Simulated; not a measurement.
**Geometry relaxation of C11H (part 2 of 3)**

Continued. System: C11H (slab, 12 atoms in the cell). Method: DFT PBE+D3(BJ), scalar-relativistic, plane waves, PAW, no spin polarisation; cutoff 420 eV, 12×12×1 k-mesh, Gaussian smearing of 0.1 eV. The structure derives from a Materials Project entry. The input holds or restrains some coordinates. It belongs to a series of runs on one base structure; here: CH put at a hollow C-C site.

Geometry of the input (Å; fractional positions):
```
2.4655  0.0000  0.0000
-1.2328  2.1341  0.0000
0.0000  0.0000  33.6980
C  0.0833  0.1666  0.2522
C  0.4167  0.8334  0.2522
C  0.5833  0.1666  0.3531
C  0.9167  0.8334  0.3531
C  0.0833  0.1666  0.4540
C  0.4167  0.8334  0.4540
C  0.5833  0.1666  0.5549
C  0.9167  0.8334  0.5549
C  0.0833  0.1666  0.6558
C  0.4167  0.8334  0.6558
C  0.7500  0.5000  0.6718
H  0.7500  0.5000  0.7044
```

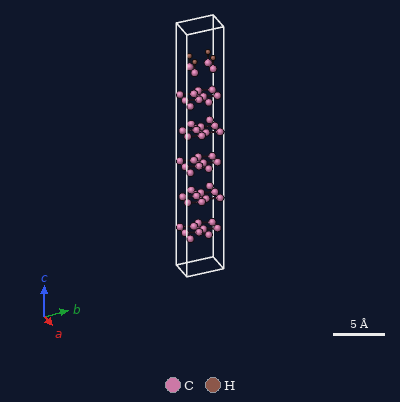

**Figure 1.** The geometry at step 18 of the log (ball-and-stick view of the 2 × 2 repeat of the cell, with the vacuum cut short, seen slightly off an axis).

Output, continued
```
relax step  15: F+E_penalty+E_count = -2773.39713440 eV  Δ(F+E_penalty+E_count) = -5.211e-3 eV  max|allowed force component| = 1.235e-1 eV/Å  Δτ_max = 0.1964 Å  (10 SCF iters, dr2 threshold 3.54e-6 eV, accepted)
SCF 16 converged in 7 iterations: F = -2773.396864 eV  dr2 = 7.61e-7
relax step  16: F+E_penalty+E_count = -2773.39686441 eV  Δ(F+E_penalty+E_count) = +2.700e-4 eV  max|allowed force component| = 1.325e-1 eV/Å  Δτ_max = 0.1943 Å  (7 SCF iters, dr2 threshold 1.53e-5 eV, rejected (line search))
SCF 17 converged in 11 iterations: F = -2773.399608 eV  dr2 = 8.58e-11
relax step  17: F+E_penalty+E_count = -2773.39960790 eV  Δ(F+E_penalty+E_count) = -2.474e-3 eV  max|allowed force component| = 8.014e-2 eV/Å  Δτ_max = 0.0930 Å  (11 SCF iters, accepted)
SCF 18 converged in 9 iterations: F = -2773.400169 eV  dr2 = 1.07e-8
relax step  18: F+E_penalty+E_count = -2773.40016918 eV  Δ(F+E_penalty+E_count) = -5.613e-4 eV  max|allowed force component| = 1.619e-2 eV/Å  Δτ_max = 0.0961 Å  (9 SCF iters, dr2 threshold 2.70e-6 eV, accepted)
SCF 19 converged in 2 iterations: F = -2773.400169 eV  dr2 = 8.98e-9
relax step  19: F+E_penalty+E_count = -2773.40016919 eV  Δ(F+E_penalty+E_count) = -3.789e-9 eV  max|allowed force component| = 1.619e-2 eV/Å  Δτ_max = 0.0000 Å  (2 SCF iters, accepted)
SCF 20 converged in 10 iterations: F = -2773.400219 eV  dr2 = 2.49e-10
relax step  20: F+E_penalty+E_count = -2773.40021866 eV  Δ(F+E_penalty+E_count) = -4.947e-5 eV  max|allowed force component| = 1.611e-2 eV/Å  Δτ_max = 0.1003 Å  (10 SCF iters, accepted)
SCF iter   1: F=—  HF=-2773.414316 eV  |F-HF|=—  |Δ(HF+E_count)|=         —  Δρ=8.01e-3  dr2=7.36e-2  ethr=1.66e-3  p=0.004 e·Å  D=4.18e-3 V/Å  ΔV_dip=-0.14 eV  dr2_dipole=1.54e-2  V_vac-E_F(+/−)=4.12/4.26 eV  ⟨swp⟩=3.3  Hψ=3800  notcnv=0  defer=73
efield: sawtooth ramp at fractional position 0.9583 (handed on by an earlier solve), width 0.0400; the density the first Hamiltonian is built on has a dipole p = 0.004 e·Å; the dipole correction subtracts the counter field D = 4.18e-3 V/Å, which shifts the + side's vacuum level by -0.14 eV against the − side's; the planar-averaged density in the ramp window peaks in size at 2.4e-6 e/Å³
preconditioner: auto → LDOS  [metal: Δε(μ)=0.031 eV  Ē_g=14.529 eV  σ=0.100 eV  W_gap=0.17  n_scr=22 (ndim 8)  ℏωp=18.7 eV  f_vac=0.392  D(μ)=0.99/eV (n_scr^D=10)  β→1.0]
SCF iter   2: F=—  HF=-2773.407739 eV  |F-HF|=—  |Δ(HF+E_count)|=   6.58e-3  Δρ=2.60e-3  dr2=2.24e-2  ethr=1.64e-4  p=0.006 e·Å  D=6.54e-3 V/Å  ΔV_dip=-0.22 eV  dr2_dipole=3.89e-4  V_vac-E_F(+/−)=4.06/4.28 eV  ⟨swp⟩=2.1  Hψ=2848  notcnv=0  defer=170
SCF iter   3: F=—  HF=-2773.400824 eV  |F-HF|=—  |Δ(HF+E_count)|=   6.91e-3  Δρ=6.07e-4  dr2=2.05e-3  ethr=4.97e-5  p=0.005 e·Å  D=5.03e-3 V/Å  ΔV_dip=-0.17 eV  dr2_dipole=2.67e-4  V_vac-E_F(+/−)=4.12/4.29 eV  ⟨swp⟩=2.1  Hψ=2080  notcnv=0  defer=170
SCF iter   4: F=—  HF=-2773.400498 eV  |F-HF|=—  |Δ(HF+E_count)|=   3.27e-4  Δρ=1.76e-4  dr2=1.07e-4  ethr=4.56e-6  p=0.004 e·Å  D=4.21e-3 V/Å  ΔV_dip=-0.14 eV  dr2_dipole=2.85e-5  V_vac-E_F(+/−)=4.15/4.29 eV  ⟨swp⟩=2.0  Hψ=1726  notcnv=0  defer=170
SCF iter   5: F=—  HF=-2773.400483 eV  |F-HF|=—  |Δ(HF+E_count)|=   1.47e-5  Δρ=3.67e-5  dr2=5.92e-6  ethr=2.37e-7  p=0.004 e·Å  D=4.21e-3 V/Å  ΔV_dip=-0.14 eV  dr2_dipole=7.66e-7  V_vac-E_F(+/−)=4.15/4.29 eV  ⟨swp⟩=2.0  Hψ=1817  notcnv=0  defer=170
SCF iter   6: F=—  HF=-2773.400489 eV  |F-HF|=—  |Δ(HF+E_count)|=   6.08e-6  Δρ=1.24e-5  dr2=4.22e-7  ethr=1.32e-8  p=0.004 e·Å  D=4.19e-3 V/Å  ΔV_dip=-0.14 eV  dr2_dipole=3.99e-8  V_vac-E_F(+/−)=4.15/4.29 eV  ⟨swp⟩=2.0  Hψ=1985  notcnv=0  defer=155
iter 7 did not close the SCF: its close was put off until two iterations running show no level that it waits for move by more than its bar (scf_convergence_deferred on its scf_iter line)
SCF iter   7: F=-2773.400489 eV  HF=-2773.400489 eV  |F-HF|=1.57e-7  |Δ(HF+E_count)|=   4.33e-7  Δρ=5.61e-6  dr2=3.99e-8  ethr=2.22e-10  p=0.004 e·Å  D=4.17e-3 V/Å  ΔV_dip=-0.14 eV  dr2_dipole=2.84e-9  V_vac-E_F(+/−)=4.15/4.29 eV  ⟨swp⟩=18.2  Hψ=11912  notcnv=0
iter 8 did not close the SCF: its close was put off until two iterations running show no level that it waits for move by more than its bar (scf_convergence_deferred on its scf_iter line)
SCF iter   8: F=-2773.400489 eV  HF=-2773.400489 eV  |F-HF|=4.00e-9  |Δ(HF+E_count)|=   1.72e-7  Δρ=1.27e-6  dr2=2.81e-9  ethr=8.87e-11  p=0.004 e·Å  D=4.17e-3 V/Å  ΔV_dip=-0.14 eV  dr2_dipole=3.75e-10  V_vac-E_F(+/−)=4.15/4.29 eV  ⟨swp⟩=9.7  Hψ=9612  notcnv=0
SCF iter   9: F=-2773.400489 eV  HF=-2773.400489 eV  |F-HF|=1.05e-10  |Δ(HF+E_count)|=   5.08e-9  Δρ=3.53e-7  dr2=3.83e-10  ethr=6.24e-12  p=0.004 e·Å  D=4.17e-3 V/Å  ΔV_dip=-0.14 eV  dr2_dipole=1.95e-10  V_vac-E_F(+/−)=4.15/4.29 eV  ⟨swp⟩=6.6  Hψ=7951  notcnv=0
SCF 21 converged in 9 iterations: F = -2773.400489 eV  dr2 = 3.83e-10
relax step  21: F+E_penalty+E_count = -2773.40048947 eV  Δ(F+E_penalty+E_count) = -2.708e-4 eV  max|allowed force component| = 1.676e-3 eV/Å  Δτ_max = 0.0614 Å  (9 SCF iters, accepted)
```

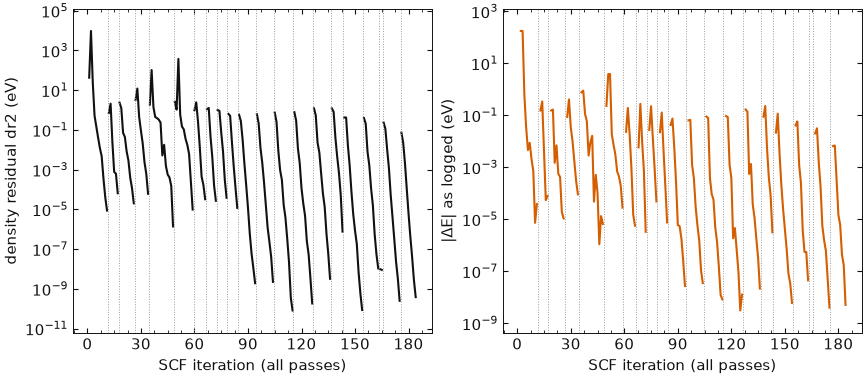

**Figure 2.** Convergence of the self-consistent field: density residual dr2 and size of the energy change against the SCF iteration. The dotted lines part the SCF passes of the relaxation: geometry steps, rejected trials and re-solves on a re-selected basis. The 21 passes take 2 to 14 iterations each, 184 in all.

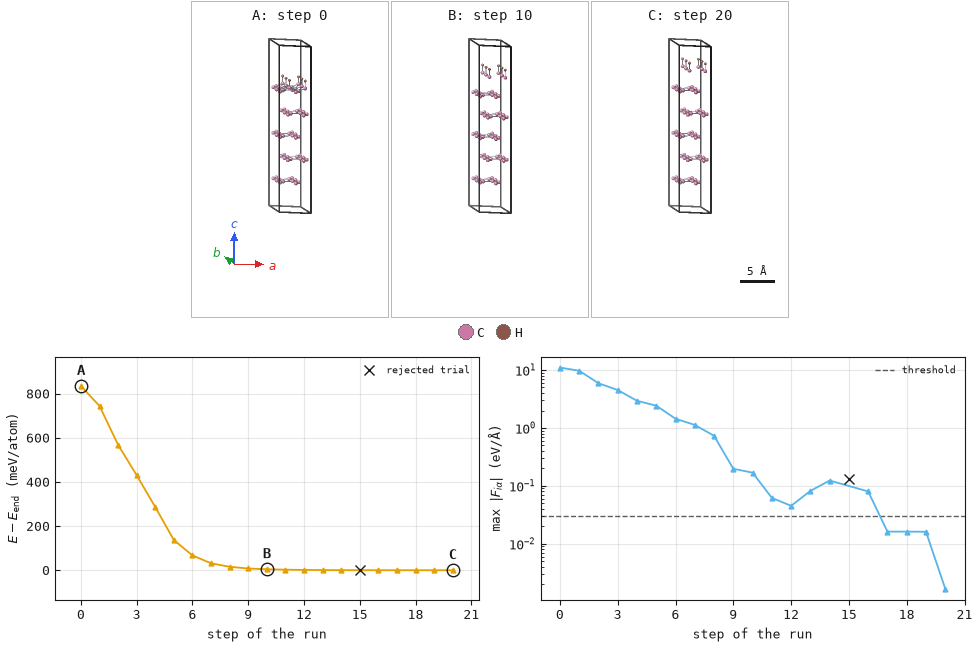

**Figure 3.** Frames of the restrained relaxation (ball-and-stick view of the 2 × 3 repeat of the cell, with the vacuum cut short, seen slightly off an axis) above the curves, on which the letters mark them (the first geometry is step 0 here and step 1 in the log).

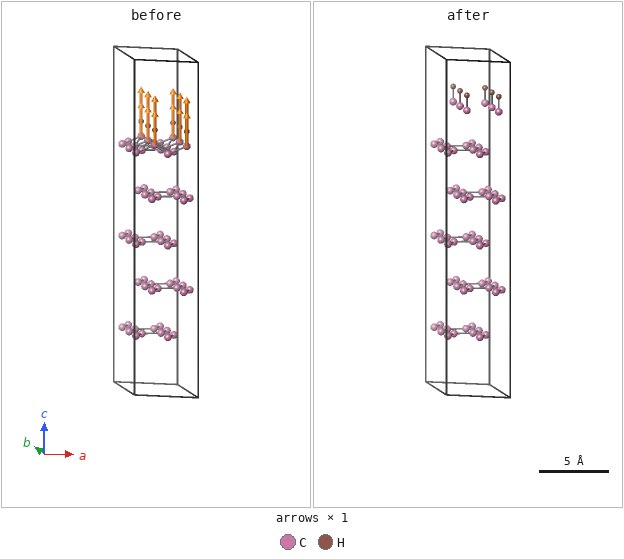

**Figure 4.** Before (left) and after (right) the restrained relaxation, at one scale (ball-and-stick view of the 2 × 3 repeat of the cell, with the vacuum cut short, seen slightly off an axis). The orange arrows give the displacements, at true length. The largest move is that of H12, 2.58 Å. By element the largest moves are H 2.58 Å, C 2.56 Å. The cell doesn't change. Among the contacts that change: C10–C11 1.522 → 3.424 Å, C11–H12 1.100 → 1.123 Å. Near contacts open: C10–C11 (1.52 → 3.42 Å), C9–C11 (1.52 → 3.42 Å). After 20 geometry steps the energy has fallen by 835 meV per atom. Largest force component: 11 eV/Å at the start, 0.0017 eV/Å at the end. The line search rejected the trial step at point 15 (counted from 0) and went back. (Atoms are counted from 1 in the order of the input.)

```
WARN: The output density's exchange-correlation potential varies sharply where the density is thin. Do not read a vacuum level from v_tot or v_xc, or from such a field of the output density. On a cell that repeats whose density bears no net charge and no dipole along the vacuum's axis use v_es (v_loc + v_h of the components); under efield.dipole_correction with no amplitude use v_es + v_field, which holds any external_charges[].barrier, or the levels of the report's work_function block, which leave it out; under a non-zero efield.amplitude the vacuum is tilted and has no level; on a cell that repeats and bears such a dipole with no correction it is tilted too, and efield.dipole_correction with no amplitude gives each side of its ramp a level where efield: is served; in a cell that repeats whose density bears a net charge (total_charge, or a fill off its count) it is curved and has none; of a slab under crystal.periodic whose density bears no net charge use v_es, which has a level on each side, short of where the two are joined; of another it falls or rises all the way out and has none; of a slab beside external_charges read slab_vacuum_level instead, which it has where they leave it neutral. The grid or the basis barely resolves most such structure, and the values can differ between equally converged runs; as a rule a tighter scf.convergence.dr2_threshold does not remove it. Where the density itself ripples (under the LDA too) a higher basis.ecutwfc lessens it. The files hold the spikes' plane waves up to the density's cutoff. Files: v_tot_of_output_density and the like, and their columns of v_z.tsv (output.write_potential); v_xc_of_output_density and the like, and their columns of v_comp_z.tsv (output.write_potential_components). Measured: with its Gaussian average of σ = 0.25 Å subtracted twice, the exchange-correlation potential is over 0.1 eV at 30 of the grid points where the equally averaged density (valence and model cores) is under 1e-3 e/Å³, and 0.181 eV at the most among them, at an averaged density of 4.4e-8 e/Å³. The input density's (outcome.potential() and, of a run that writes arrays, v_tot and v_xc) is over 0.1 eV, so measured, at 4 points of its own thin density, 0.139 eV at the most. See output.write_potential in the manual, Limitations
SCF converged after 9 iterations
Free energy (F): -2773.400489 eV
Harris-Foulkes:  -2773.400489 eV  (|F-HF|=1.05e-10)
Internal energy: -2773.394954 eV  (E = F + TS)
E sigma→0 (E₀):  -2773.397722 eV
Entropy (-TS):   -0.005536 eV (-0.461 meV/atom)
Fermi energy:    1.777908 eV
Dipole field:    D = 0.004153 V/Å  (p = 0.004070 e·Å, saw-weighted, corrected)
Work function:   Φ+ = 4.1503 eV   Φ− = 4.2903 eV
Levels:          The Fermi level and band energies are counted from a zero that moves with the ramp; work functions are not
--- Per-component energies (eV) ---
  E_band       = -301.174221
  E_kinetic    = 998.661035
  E_local      = -37878.126655  (includes V_loc(G=0)·N_el)
  E_nonlocal   = 302.610084
  E_hartree    = 18504.644581
  E_xc         = -533.211549
  E_vxc        = -660.247530  (∫ρ·V_xc dr)
  E_paw        = -1091.577234  (= ΣΔE_a)
  E_vpaw       = -73.303700  (= ΣTr[D̂ρ^β])
  E_aug_tail   = -0.001251  (compensation charges beyond the density's cutoff)
  E_efield     = 0.000008  (sawtooth field / dipole correction)
  E_vefield    = -0.055950  (∫n·V_field dr)
  E_ewald      = 16925.246706
  E_disp       = -1.640678  (pairwise vdW)
  E_smearing   = -0.005536  (= −TS)
  E_closure    = -0.000000  (closes the sum)
  Σ components = -2773.400489   (vs F -2773.400489, Δ=0.00e0)
--- Forces (eV/Å), atoms counted from 1 ---
  atom   1  C      0.00000000    -0.01363247     0.00130776
  atom   2  C     -0.00000000     0.01363247     0.00130776
  atom   3  C      0.00000000    -0.00034770    -0.00026935
  atom   4  C     -0.00000000     0.00034770    -0.00026935
  atom   5  C     -0.00000000     0.00021197    -0.00167635
  atom   6  C      0.00000000    -0.00021197    -0.00167635
  atom   7  C     -0.00000000     0.00085865     0.00056750
  atom   8  C      0.00000000    -0.00085865     0.00056750
  atom   9  C     -0.00000000     0.00095555    -0.00047809
  atom  10  C      0.00000000    -0.00095555    -0.00047809
  atom  11  C      0.00000000     0.00000000     0.00143341
  atom  12  H      0.00000000     0.00000000    -0.00030311
  max |Σ_I F_I| component: 3.33e-5 eV/Å
--- Band table (eV; the first three rows and the last of 43) ---
  k-point 0: bands = ["-17.8039", "-17.7074", "-17.6190", "-17.4881", "-16.6368", "-11.2224", "-6.4884", "-6.0732", "-5.5482", "-5.0741", "-4.5629", "-2.5604", "-1.2415", "-1.2320", "-1.2190", "-1.2135", "-1.1778", "-1.1591", "-1.0450", "-1.0153", "-0.1773", "-0.1616", "4.8352", "5.3603", "6.2437", "6.6162", "7.0592", "7.5492", "7.5543", "7.8996", "8.2859", "9.5163", "9.8642", "10.1247", "10.1428"]
  k-point 1: bands = ["-17.6388", "-17.5431", "-17.4555", "-17.3245", "-16.4729", "-11.0570", "-6.2881", "-5.8750", "-5.3528", "-4.8819", "-4.3720", "-2.4137", "-1.8854", "-1.8647", "-1.8117", "-1.6682", "-1.5819", "-1.5586", "-1.5170", "-1.3835", "-0.8266", "-0.5018", "5.0405", "5.5815", "6.4663", "6.8167", "6.9807", "7.2780", "7.3952", "8.0972", "8.5007", "9.6918", "10.0585", "10.2158", "10.2389"]
  k-point 2: bands = ["-17.1453", "-17.0517", "-16.9666", "-16.8355", "-15.9830", "-10.5696", "-5.6924", "-5.2855", "-4.7723", "-4.3115", "-3.8065", "-3.5308", "-3.5018", "-3.4517", "-3.3090", "-2.4610", "-2.3784", "-2.3538", "-2.3113", "-2.1767", "-1.9921", "-1.2982", "5.4096", "5.7529", "6.2446", "6.9976", "7.1321", "7.4335", "7.9314", "8.6825", "9.1378", "10.0676", "10.0950", "10.2286", "10.3497"]
```

The PBE+D3(BJ) relaxation behind this (12 atoms in its input) took 26 min of wall time on one thread of Intel Xeon at 2.5 GHz (Skylake/Cascade Lake), with a peak memory of 0.54 GiB. Command: `dft run input.yaml --threads 1 --pin off --max-ram 2560MiB --backend cpu --events-out ev --progress --plain --runs-dir out`. The host was shared, and the program was a development build.
